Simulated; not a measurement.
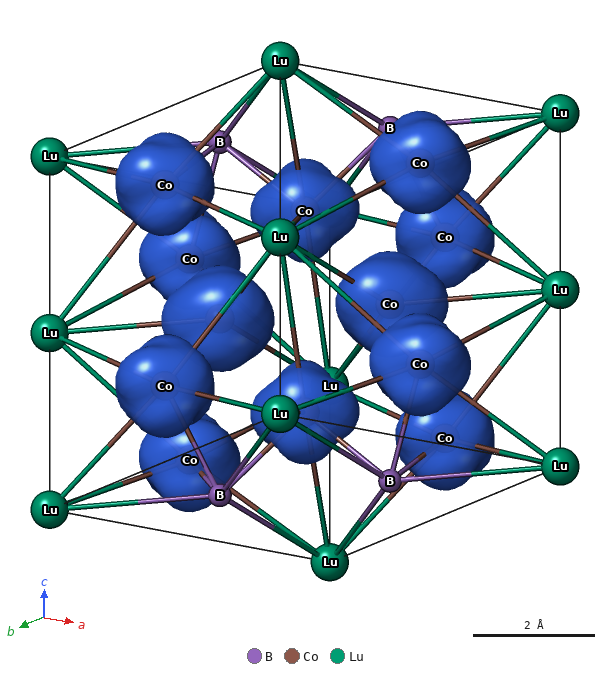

The picture shows: LuCo4B. Isosurface of the spin density at +0.08 e/Å³ (blue), seen at an oblique angle. Sticks mark near contacts.

Space group P6/mmm; spin-polarised.

Level of theory: DFT r2SCAN, scalar-relativistic, plane waves, PAW.

In a PAW calculation such maps are meaningful between the atoms, not at the nuclei.

```
CELL_PARAMETERS angstrom
4.95225 0.00000 0.00000
-2.47613 4.28878 0.00000
0.00000 0.00000 6.76842
ATOMIC_POSITIONS crystal
B 0.33333 0.66667 0.00000
B 0.66667 0.33333 0.00000
Co 0.33333 0.66667 0.50000
Co 0.66667 0.33333 0.50000
Co 0.50000 0.00000 0.78463
Co 0.00000 0.50000 0.78463
Co 0.50000 0.50000 0.78463
Co 0.50000 0.00000 0.21537
Co 0.00000 0.50000 0.21537
Co 0.50000 0.50000 0.21537
Lu 0.00000 0.00000 0.00000
Lu 0.00000 0.00000 0.50000
```

Where is the spin, and how is it ordered?

The largest spin moments sit on Co: +2.0 μB (×2) and +1.3 μB (×6) in one cell of 12 atoms, with smaller moments on other sites: B (up to −0.07 μB) and Lu (up to −0.18 μB): parallel moments (a ferromagnetic arrangement) in this solution. The cell of the calculation (12 atoms) carries 10.0 μB of net spin moment.

The r2SCAN cell relaxation behind this (12 atoms in its input) took 6.4 min of wall time on 8 threads of Arm Neoverse V1, with a peak memory of 2.6 GiB. Command: `dft run input.yaml --threads 8 --pin off --max-ram 14336MiB --backend cpu --events-out ev --progress --plain --runs-dir out`. The host was shared, and the program was a development build.
